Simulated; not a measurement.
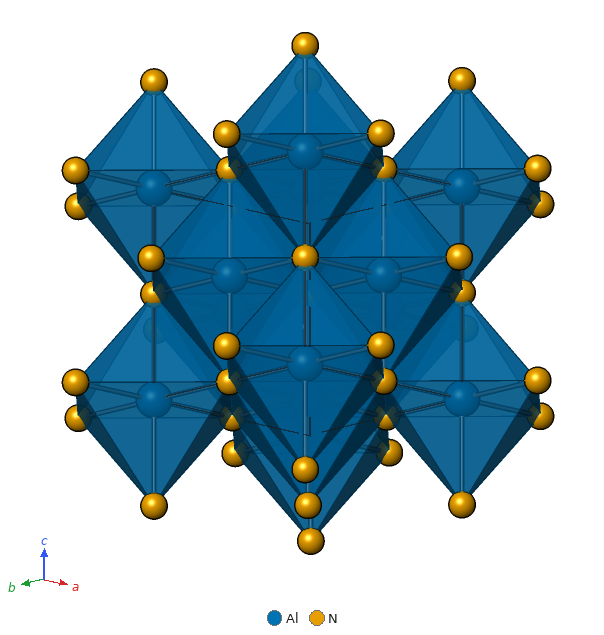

Crystal structure, polyhedral style, seen from a general direction. The frame is the conventional unit cell; atoms at its boundary are shown with their periodic copies. Some neighbours outside the box are added.

AlN, space group Fm-3m (No. 225), a = 4.07 Å, b = 4.07 Å, c = 4.07 Å, α = 90.00°, β = 90.00°, γ = 90.00°.

The calculation used an electronic-structure code, DFT PBE, scalar-relativistic, plane waves, PAW, with 420 eV cutoff, k-points about 0.19 Å⁻¹ apart, Gaussian smearing of 0.05 eV, no spin polarisation.

### Is it conducting or gapped at this level?

An insulator at this level, with a gap of 4.44 eV on the k-mesh (the true edges may lie between mesh points, so the gap can be somewhat smaller).

### What pressure does the calculation give for this cell?

The computed pressure is 0.0 GPa, close to zero.

Starting structure: a structure as deposited in the Crystallography Open Database. The cell was then strained or its atoms displaced on purpose. The program was used for an electronic-structure calculation on it.

The PBE single point behind this (2 atoms in its input) took 0.71 s of wall time on 2 threads of Arm Neoverse V1, with a peak memory of 0.26 GiB. Launch command: `dft run input.yaml --threads 2 --pin off --max-ram 2662MiB --backend cpu --events-out ev --progress --plain --runs-dir out`. The host was shared, and the program was a development build.
